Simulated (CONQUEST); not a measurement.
**Lu: geometry relaxation (part 2 of 4)**

Continued. System: Lu (P6₃/mmc, 4 atoms in the cell). Method: Kohn-Sham DFT of a periodic cell, PBE, PseudoDojo NC PBE, no spin polarisation (CONQUEST 1.3); 4×3×3 k-mesh, fermi-dirac of 0.05 eV. The structure derives from an entry of the Crystallography Open Database.

Geometry of the input (Å; fractional positions):
```
3.5031  0.0000  0.0000
0.0000  5.5509  0.0000
0.0000  0.0000  6.0675
Lu 0.0000  0.7500  0.3333
Lu 0.5000  0.7500  0.8333
Lu 0.0000  0.2500  0.6667
Lu 0.5000  0.2500  0.1667
```

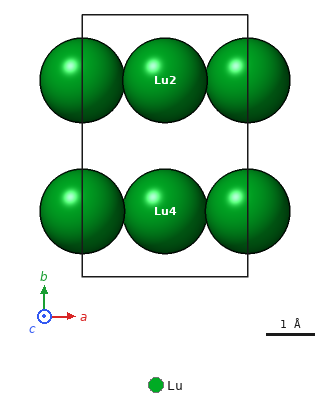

Fig. 1: The starting structure (spheres-only view of the cell of the calculation, along the c axis; atoms are numbered from 1 in the order of the input).

What the program printed, continued
```
    Force Residual:              0.00144149 Ha/a0
    Maximum force:               0.00144163 Ha/a0
    Force tolerance:             0.00100000 Ha/a0
    Energy change:              -0.00001236 Ha
      single_step: initial energy is      -187.019629 Ha
      PulayMixSC: Starting Pulay mixing, A_up =  0.500 A_dn =  0.500
      PulayMixSC: Spin non-polarised calculation.
          Harris-Foulkes Energy            :      -187.019640339415503 Ha
          Free Energy (E-TS)               :      -187.022576518587130 Ha
      PulayMixSC: Pulay iteration     1 residual:              0.13006E-05
          Harris-Foulkes Energy            :      -187.019639947300988 Ha
          Free Energy (E-TS)               :      -187.022576070548297 Ha
      PulayMixSC: Pulay iteration     2 residual:              0.35370E-05
          Harris-Foulkes Energy            :      -187.019640120190218 Ha
          Free Energy (E-TS)               :      -187.022576252674583 Ha
      PulayMixSC: Pulay iteration     3 residual:              0.45774E-06
      PulayMixSC: Reached SCF tolerance of  0.45774E-06 after      3 iterations
      | Number of electrons      =        44.000094
      | GS Energy as E-(1/2)TS   =      -187.021108186432400 Ha
      | Free Energy as E-TS      =      -187.022576252674583 Ha
      |* Harris-Foulkes energy   =      -187.019640120190218 Ha
      |* DFT total energy        =      -187.019640114346373 Ha
      get_E_and_F: Change in energy during last step of electronic optimisation: -0.17289E-06

      force: Forces on atoms (Ha/a0)
      force:  Atom   X              Y              Z
      force:     1   0.0000000023   0.0000000126  -0.0014069820
      force:     2  -0.0000000263   0.0000000158  -0.0014065604
      force:     3   0.0000000065  -0.0000000144   0.0014067605
      force:     4  -0.0000000055  -0.0000000110   0.0014071373

      force: Maximum force :        0.00140714(Ha/a0) on atom         4 in z direction
      force: Force Residual:        0.00140686 Ha/a0
      force: Total stress:          4.37173146     0.00000015    -0.00000001 GPa
                            -0.00000001    -0.09542453     0.00000006
                            -0.00000002     0.00000007    -1.21078769
      force: Average pressure:     -1.02183974 GPa

      Simulation cell dimensions:     6.6199 a0 x    10.4897 a0 x    11.4660 a0

      Atomic coordinates (a0)
         Atom         X         Y         Z  Species
            1   -0.0000    7.8673    3.8132        1
            2    3.3099    7.8673    9.5462        1
            3   -0.0000    2.6224    7.6528        1
            4    3.3099    2.6224    1.9198        1
    sqnm: search direction has magnitude          0.00102087

    GeomOpt - Iter:    7 MaxF:   0.00140714 Ha/a0 E:    -187.01964012 Ha dE:    -0.00001112 Ha

    Force Residual:              0.00140686 Ha/a0
    Maximum force:               0.00140714 Ha/a0
    Force tolerance:             0.00100000 Ha/a0
    Energy change:              -0.00001112 Ha
      single_step: initial energy is      -187.019640 Ha
      PulayMixSC: Starting Pulay mixing, A_up =  0.500 A_dn =  0.500
      PulayMixSC: Spin non-polarised calculation.
          Harris-Foulkes Energy            :      -187.019650713385715 Ha
          Free Energy (E-TS)               :      -187.022581791632234 Ha
      PulayMixSC: Pulay iteration     1 residual:              0.25749E-05
          Harris-Foulkes Energy            :      -187.019651172464989 Ha
          Free Energy (E-TS)               :      -187.022582129117751 Ha
      PulayMixSC: Pulay iteration     2 residual:              0.86663E-05
          Harris-Foulkes Energy            :      -187.019650593004314 Ha
          Free Energy (E-TS)               :      -187.022581623142116 Ha
      PulayMixSC: Pulay iteration     3 residual:              0.43138E-06
      PulayMixSC: Reached SCF tolerance of  0.43138E-06 after      3 iterations
      | Number of electrons      =        44.000092
      | GS Energy as E-(1/2)TS   =      -187.021116108073215 Ha
      | Free Energy as E-TS      =      -187.022581623142116 Ha
      |* Harris-Foulkes energy   =      -187.019650593004314 Ha
      |* DFT total energy        =      -187.019650589139644 Ha
      get_E_and_F: Change in energy during last step of electronic optimisation:  0.57946E-06

      force: Forces on atoms (Ha/a0)
      force:  Atom   X              Y              Z
      force:     1  -0.0000000326  -0.0000000325  -0.0013883900
      force:     2   0.0000000141  -0.0000000412  -0.0013884524
      force:     3  -0.0000000455   0.0000000342   0.0013890749
      force:     4  -0.0000000096   0.0000000241   0.0013887805

      force: Maximum force :        0.00138907(Ha/a0) on atom         3 in z direction
      force: Force Residual:        0.00138867 Ha/a0
      force: Total stress:          4.38704865     0.00000034    -0.00000003 GPa
                            -0.00000041    -0.08725880    -0.00000015
                            -0.00000003    -0.00000015    -1.20361706
      force: Average pressure:     -1.03205759 GPa

      Simulation cell dimensions:     6.6199 a0 x    10.4897 a0 x    11.4660 a0

      Atomic coordinates (a0)
         Atom         X         Y         Z  Species
            1    0.0000    7.8673    3.8121        1
            2    3.3099    7.8673    9.5451        1
            3    0.0000    2.6224    7.6539        1
            4    3.3099    2.6224    1.9209        1
    sqnm: search direction has magnitude          0.00100204

    GeomOpt - Iter:    8 MaxF:   0.00138907 Ha/a0 E:    -187.01965059 Ha dE:    -0.00001047 Ha

    Force Residual:              0.00138867 Ha/a0
    Maximum force:               0.00138907 Ha/a0
    Force tolerance:             0.00100000 Ha/a0
    Energy change:              -0.00001047 Ha
      single_step: initial energy is      -187.019651 Ha
      PulayMixSC: Starting Pulay mixing, A_up =  0.500 A_dn =  0.500
      PulayMixSC: Spin non-polarised calculation.
          Harris-Foulkes Energy            :      -187.019661428080894 Ha
          Free Energy (E-TS)               :      -187.022587526891698 Ha
      PulayMixSC: Pulay iteration     1 residual:              0.20357E-05
          Harris-Foulkes Energy            :      -187.019661813395373 Ha
          Free Energy (E-TS)               :      -187.022587824465774 Ha
      PulayMixSC: Pulay iteration     2 residual:              0.60007E-05
          Harris-Foulkes Energy            :      -187.019661565135493 Ha
          Free Energy (E-TS)               :      -187.022587614691503 Ha
      PulayMixSC: Pulay iteration     3 residual:              0.67189E-06
      PulayMixSC: Reached SCF tolerance of  0.67189E-06 after      3 iterations
      | Number of electrons      =        44.000093
      | GS Energy as E-(1/2)TS   =      -187.021124589913512 Ha
      | Free Energy as E-TS      =      -187.022587614691503 Ha
      |* Harris-Foulkes energy   =      -187.019661565135493 Ha
      |* DFT total energy        =      -187.019661543852038 Ha
      get_E_and_F: Change in energy during last step of electronic optimisation:  0.24826E-06

      force: Forces on atoms (Ha/a0)
      force:  Atom   X              Y              Z
      force:     1   0.0000000054   0.0000000761  -0.0014000623
      force:     2  -0.0000000771   0.0000000985  -0.0013992089
      force:     3   0.0000000183  -0.0000000773   0.0014001787
      force:     4  -0.0000000194  -0.0000000578   0.0014005999

      force: Maximum force :        0.00140060(Ha/a0) on atom         4 in z direction
      force: Force Residual:        0.00140001 Ha/a0
      force: Total stress:          4.38005967    -0.00000014     0.00000001 GPa
                            -0.00000007    -0.08137919     0.00000036
                             0.00000002     0.00000037    -1.18120651
      force: Average pressure:     -1.03915799 GPa

      Simulation cell dimensions:     6.6199 a0 x    10.4897 a0 x    11.4660 a0

      Atomic coordinates (a0)
         Atom         X         Y         Z  Species
            1   -0.0000    7.8673    3.8111        1
            2    3.3099    7.8673    9.5441        1
            3   -0.0000    2.6224    7.6549        1
            4    3.3099    2.6224    1.9219        1
    sqnm: search direction has magnitude          0.00100693

    GeomOpt - Iter:    9 MaxF:   0.00140060 Ha/a0 E:    -187.01966157 Ha dE:    -0.00001097 Ha

    Force Residual:              0.00140001 Ha/a0
    Maximum force:               0.00140060 Ha/a0
    Force tolerance:             0.00100000 Ha/a0
    Energy change:              -0.00001097 Ha
      single_step: initial energy is      -187.019662 Ha
      PulayMixSC: Starting Pulay mixing, A_up =  0.500 A_dn =  0.500
      PulayMixSC: Spin non-polarised calculation.
          Harris-Foulkes Energy            :      -187.019672150480972 Ha
          Free Energy (E-TS)               :      -187.022593259187374 Ha
      PulayMixSC: Pulay iteration     1 residual:              0.46482E-05
          Harris-Foulkes Energy            :      -187.019674593501918 Ha
          Free Energy (E-TS)               :      -187.022595401804324 Ha
      PulayMixSC: Pulay iteration     2 residual:              0.15897E-04
          Harris-Foulkes Energy            :      -187.019671893909248 Ha
          Free Energy (E-TS)               :      -187.022592969914228 Ha
      PulayMixSC: Pulay iteration     3 residual:              0.94226E-06
      PulayMixSC: Reached SCF tolerance of  0.94226E-06 after      3 iterations
      | Number of electrons      =        44.000093
      | GS Energy as E-(1/2)TS   =      -187.021132431911752 Ha
      | Free Energy as E-TS      =      -187.022592969914228 Ha
      |* Harris-Foulkes energy   =      -187.019671893909248 Ha
      |* DFT total energy        =      -187.019671850335925 Ha
      get_E_and_F: Change in energy during last step of electronic optimisation:  0.26996E-05

      force: Forces on atoms (Ha/a0)
      force:  Atom   X              Y              Z
      force:     1  -0.0000001372  -0.0000002030  -0.0014170354
      force:     2  -0.0000000238  -0.0000002649  -0.0014164966
      force:     3  -0.0000001659   0.0000001997   0.0014194759
      force:     4  -0.0000000553   0.0000001514   0.0014179463

      force: Maximum force :        0.00141948(Ha/a0) on atom         3 in z direction
      force: Force Residual:        0.00141774 Ha/a0
      force: Total stress:          4.37033017     0.00000025    -0.00000012 GPa
                             0.00000002    -0.07026680    -0.00000102
                            -0.00000014    -0.00000103    -1.15073462
      force: Average pressure:     -1.04977625 GPa

      Simulation cell dimensions:     6.6199 a0 x    10.4897 a0 x    11.4660 a0

      Atomic coordinates (a0)
         Atom         X         Y         Z  Species
            1   -0.0000    7.8673    3.8101        1
            2    3.3099    7.8673    9.5431        1
            3   -0.0000    2.6224    7.6559        1
            4    3.3099    2.6224    1.9229        1
    sqnm: search direction has magnitude          0.00100977

    GeomOpt - Iter:   10 MaxF:   0.00141948 Ha/a0 E:    -187.01967189 Ha dE:    -0.00001033 Ha

    Force Residual:              0.00141774 Ha/a0
    Maximum force:               0.00141948 Ha/a0
    Force tolerance:             0.00100000 Ha/a0
    Energy change:              -0.00001033 Ha
      single_step: initial energy is      -187.019672 Ha
      PulayMixSC: Starting Pulay mixing, A_up =  0.500 A_dn =  0.500
      PulayMixSC: Spin non-polarised calculation.
          Harris-Foulkes Energy            :      -187.019683127405983 Ha
          Free Energy (E-TS)               :      -187.022599254316589 Ha
      PulayMixSC: Pulay iteration     1 residual:              0.62692E-05
          Harris-Foulkes Energy            :      -187.019686062972454 Ha
          Free Energy (E-TS)               :      -187.022601711992962 Ha
      PulayMixSC: Pulay iteration     2 residual:              0.19275E-04
          Harris-Foulkes Energy            :      -187.019683132472124 Ha
          Free Energy (E-TS)               :      -187.022599251681584 Ha
      PulayMixSC: Pulay iteration     3 residual:              0.18452E-05
          Harris-Foulkes Energy            :      -187.019682662380234 Ha
          Free Energy (E-TS)               :      -187.022598780586463 Ha
      PulayMixSC: Pulay iteration     4 residual:              0.44908E-06
      PulayMixSC: Reached SCF tolerance of  0.44908E-06 after      4 iterations
      | Number of electrons      =        44.000104
      | GS Energy as E-(1/2)TS   =      -187.021140721483363 Ha
      | Free Energy as E-TS      =      -187.022598780586463 Ha
      |* Harris-Foulkes energy   =      -187.019682662380234 Ha
      |* DFT total energy        =      -187.019682654970040 Ha
      get_E_and_F: Change in energy during last step of electronic optimisation:  0.47009E-06

      force: Forces on atoms (Ha/a0)
      force:  Atom   X              Y              Z
      force:     1  -0.0000001069   0.0000006354  -0.0014312255
      force:     2  -0.0000004693   0.0000008339  -0.0014313356
      force:     3  -0.0000000557  -0.0000006154   0.0014324798
      force:     4  -0.0000001795   0.0000010478   0.0014312661

      force: Maximum force :        0.00143248(Ha/a0) on atom         3 in z direction
      force: Force Residual:        0.00143158 Ha/a0
      force: Total stress:          4.36202559     0.00000011    -0.00000008 GPa
                             0.00000013    -0.05641272     0.00014969
                            -0.00000013     0.00014974    -1.11711699
      force: Average pressure:     -1.06283196 GPa

      Simulation cell dimensions:     6.6199 a0 x    10.4897 a0 x    11.4660 a0

      Atomic coordinates (a0)
         Atom         X         Y         Z  Species
            1   -0.0000    7.8673    3.8091        1
            2    3.3099    7.8673    9.5421        1
            3   -0.0000    2.6224    7.6569        1
            4    3.3099    2.6224    1.9239        1
    sqnm: search direction has magnitude          0.00101311

    GeomOpt - Iter:   11 MaxF:   0.00143248 Ha/a0 E:    -187.01968266 Ha dE:    -0.00001077 Ha

    Force Residual:              0.00143158 Ha/a0
    Maximum force:               0.00143248 Ha/a0
    Force tolerance:             0.00100000 Ha/a0
    Energy change:              -0.00001077 Ha
      single_step: initial energy is      -187.019683 Ha
      PulayMixSC: Starting Pulay mixing, A_up =  0.500 A_dn =  0.500
      PulayMixSC: Spin non-polarised calculation.
          Harris-Foulkes Energy            :      -187.019693476217412 Ha
          Free Energy (E-TS)               :      -187.022604710682913 Ha
      PulayMixSC: Pulay iteration     1 residual:              0.27902E-05
          Harris-Foulkes Energy            :      -187.019694565074815 Ha
          Free Energy (E-TS)               :      -187.022605665021075 Ha
      PulayMixSC: Pulay iteration     2 residual:              0.90107E-05
          Harris-Foulkes Energy            :      -187.019693435356459 Ha
          Free Energy (E-TS)               :      -187.022604621462904 Ha
      PulayMixSC: Pulay iteration     3 residual:              0.75500E-06
      PulayMixSC: Reached SCF tolerance of  0.75500E-06 after      3 iterations
      | Number of electrons      =        44.000093
      | GS Energy as E-(1/2)TS   =      -187.021149028409667 Ha
      | Free Energy as E-TS      =      -187.022604621462904 Ha
      |* Harris-Foulkes energy   =      -187.019693435356459 Ha
      |* DFT total energy        =      -187.019693408337162 Ha
      get_E_and_F: Change in energy during last step of electronic optimisation:  0.11297E-05

      force: Forces on atoms (Ha/a0)
      force:  Atom   X              Y              Z
      force:     1  -0.0000013662  -0.0000023713  -0.0014232299
      force:     2  -0.0000009287  -0.0000029700  -0.0014210485
      force:     3  -0.0000014166   0.0000021398   0.0014217593
      force:     4  -0.0000030551  -0.0000046106   0.0014206204

      force: Maximum force :        0.00142323(Ha/a0) on atom         1 in z direction
      force: Force Residual:        0.00142167 Ha/a0
      force: Total stress:          4.38295110    -0.00000016    -0.00000021 GPa
                            -0.00000015    -0.02380781    -0.00000416
                            -0.00000001    -0.00000422    -1.07068778
      force: Average pressure:     -1.09615184 GPa

      Simulation cell dimensions:     6.6199 a0 x    10.4897 a0 x    11.4660 a0

      Atomic coordinates (a0)
         Atom         X         Y         Z  Species
            1   -0.0000    7.8673    3.8081        1
            2    3.3099    7.8673    9.5411        1
            3   -0.0000    2.6224    7.6579        1
            4    3.3099    2.6224    1.9249        1
    sqnm: search direction has magnitude          0.00100383

    GeomOpt - Iter:   12 MaxF:   0.00142323 Ha/a0 E:    -187.01969344 Ha dE:    -0.00001077 Ha

    Force Residual:              0.00142167 Ha/a0
    Maximum force:               0.00142323 Ha/a0
    Force tolerance:             0.00100000 Ha/a0
    Energy change:              -0.00001077 Ha
      single_step: initial energy is      -187.019693 Ha
      PulayMixSC: Starting Pulay mixing, A_up =  0.500 A_dn =  0.500
      PulayMixSC: Spin non-polarised calculation.
          Harris-Foulkes Energy            :      -187.019704590489681 Ha
          Free Energy (E-TS)               :      -187.022610941548407 Ha
      PulayMixSC: Pulay iteration     1 residual:              0.50834E-05
          Harris-Foulkes Energy            :      -187.019706121010358 Ha
          Free Energy (E-TS)               :      -187.022612129058388 Ha
      PulayMixSC: Pulay iteration     2 residual:              0.16523E-04
          Harris-Foulkes Energy            :      -187.019704319471174 Ha
          Free Energy (E-TS)               :      -187.022610643235282 Ha
      PulayMixSC: Pulay iteration     3 residual:              0.14386E-05
          Harris-Foulkes Energy            :      -187.019704578104381 Ha
          Free Energy (E-TS)               :      -187.022610899486040 Ha
      PulayMixSC: Pulay iteration     4 residual:              0.48912E-06
      PulayMixSC: Reached SCF tolerance of  0.48912E-06 after      4 iterations
      | Number of electrons      =        44.000106
      | GS Energy as E-(1/2)TS   =      -187.021157738795210 Ha
      | Free Energy as E-TS      =      -187.022610899486040 Ha
      |* Harris-Foulkes energy   =      -187.019704578104381 Ha
      |* DFT total energy        =      -187.019704568636797 Ha
      get_E_and_F: Change in energy during last step of electronic optimisation: -0.25863E-06

      force: Forces on atoms (Ha/a0)
      force:  Atom   X              Y              Z
      force:     1  -0.0000032608   0.0000101052  -0.0014261916
      force:     2  -0.0000059682   0.0000120845  -0.0014252858
      force:     3  -0.0000024804  -0.0000086847   0.0014265606
      force:     4  -0.0000051009   0.0000192484   0.0014263372

      force: Maximum force :        0.00142656(Ha/a0) on atom         3 in z direction
      force: Force Residual:        0.00142616 Ha/a0
      force: Total stress:          4.38100114     0.00000002     0.00000642 GPa
                             0.00000003    -0.00513276     0.00001856
                             0.00000755     0.00001877    -1.03288799
      force: Average pressure:     -1.11432680 GPa

      Simulation cell dimensions:     6.6199 a0 x    10.4897 a0 x    11.4660 a0

      Atomic coordinates (a0)
         Atom         X         Y         Z  Species
            1    6.6199    7.8673    3.8071        1
            2    3.3099    7.8673    9.5401        1
            3    6.6199    2.6224    7.6589        1
            4    3.3099    2.6224    1.9259        1
    sqnm: search direction has magnitude          0.00100587

    GeomOpt - Iter:   13 MaxF:   0.00142656 Ha/a0 E:    -187.01970458 Ha dE:    -0.00001114 Ha
```

Timing: the PBE relaxation behind this took 8.1 min (wall time) on one thread of Intel Xeon Platinum 8488C (Sapphire Rapids). The command was `Conquest`. The host was shared with other jobs.
